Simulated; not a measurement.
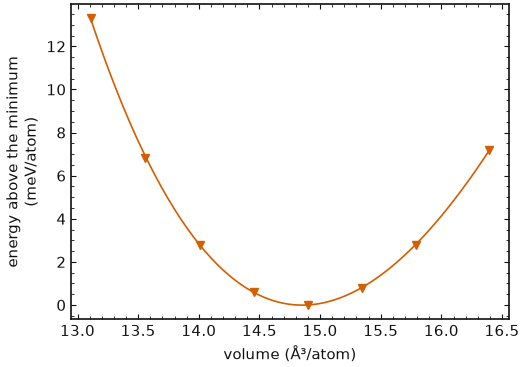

The picture above shows the energy above the minimum against volume for SiO₂, space group P2_13 (No. 198).

Structure:
```yaml
crystal:
  lattice:
    - [7.09794, 0.00000, 0.00000]
    - [0.00000, 7.09794, 0.00000]
    - [0.00000, 0.00000, 7.09794]
  atoms:
    - { symbol: Si, position: [0.28199, 0.28199, 0.28199] }
    - { symbol: Si, position: [0.21801, 0.71801, 0.78199] }
    - { symbol: Si, position: [0.78199, 0.21801, 0.71801] }
    - { symbol: Si, position: [0.71801, 0.78199, 0.21801] }
    - { symbol: Si, position: [0.02127, 0.02127, 0.02127] }
    - { symbol: Si, position: [0.47873, 0.97873, 0.52127] }
    - { symbol: Si, position: [0.52127, 0.47873, 0.97873] }
    - { symbol: Si, position: [0.97873, 0.52127, 0.47873] }
    - { symbol: O, position: [0.15150, 0.15150, 0.15150] }
    - { symbol: O, position: [0.34850, 0.84850, 0.65150] }
    - { symbol: O, position: [0.65150, 0.34850, 0.84850] }
    - { symbol: O, position: [0.84850, 0.65150, 0.34850] }
    - { symbol: O, position: [0.63925, 0.66248, 0.04170] }
    - { symbol: O, position: [0.86075, 0.33752, 0.54170] }
    - { symbol: O, position: [0.13925, 0.83752, 0.95830] }
    - { symbol: O, position: [0.36075, 0.16248, 0.45830] }
    - { symbol: O, position: [0.04170, 0.63925, 0.66248] }
    - { symbol: O, position: [0.54170, 0.86075, 0.33752] }
    - { symbol: O, position: [0.95830, 0.13925, 0.83752] }
    - { symbol: O, position: [0.45830, 0.36075, 0.16248] }
    - { symbol: O, position: [0.66248, 0.04170, 0.63925] }
    - { symbol: O, position: [0.33752, 0.54170, 0.86075] }
    - { symbol: O, position: [0.83752, 0.95830, 0.13925] }
    - { symbol: O, position: [0.16248, 0.45830, 0.36075] }
```

Method: third-order Birch-Murnaghan fit to density functional energies at scaled volumes of the given relaxed cell, shape and atoms relaxed at each volume (as far as symmetry leaves them free); energies count from the fitted minimum; plane waves with PAW datasets, Γ-centred k mesh. Level: r2SCAN, no spin polarisation.

- wave cutoff: 500 eV
- k mesh: 4×4×4
- occupations: Gaussian
- smearing width: 0.02 eV

From this curve and the settings, what does the calculation give for the pressure and gap on the k mesh at the same points?

The pressure falls from 2.76 GPa at volume 13.112 Å³/atom to −1.49 GPa at 16.390 Å³/atom, and changes sign near 14.90 Å³/atom. The gap on the k mesh stays open and runs from 6.729 eV at volume 13.112 Å³/atom to 6.145 eV at 16.390 Å³/atom.

```
volume (Å³/atom)  pressure (GPa)  gap on the k mesh (eV)
          13.112            2.76                   6.729
          13.559            1.80                   6.644
          14.006            1.07                   6.562
          14.453            0.48                   6.483
          14.900            0.00                   6.406
          15.347           -0.54                   6.328
          15.794           -1.00                   6.249
          16.390           -1.49                   6.145
```

Wall-clock times with 24 atoms in the input, where recorded: r2SCAN cell relaxation, 34 s; r2SCAN relaxation (7 runs), 82 s to 2 min each. They ran on 4 threads of Intel Xeon Platinum 8259CL (Skylake/Cascade Lake). Launch command: `dft run input.yaml --threads 4 --pin off --max-ram 10240MiB --backend cpu --events-out ev --progress --plain --runs-dir out`. Each time covers all that its run computed. The hosts were shared, so the times are rough. The program was a development build.
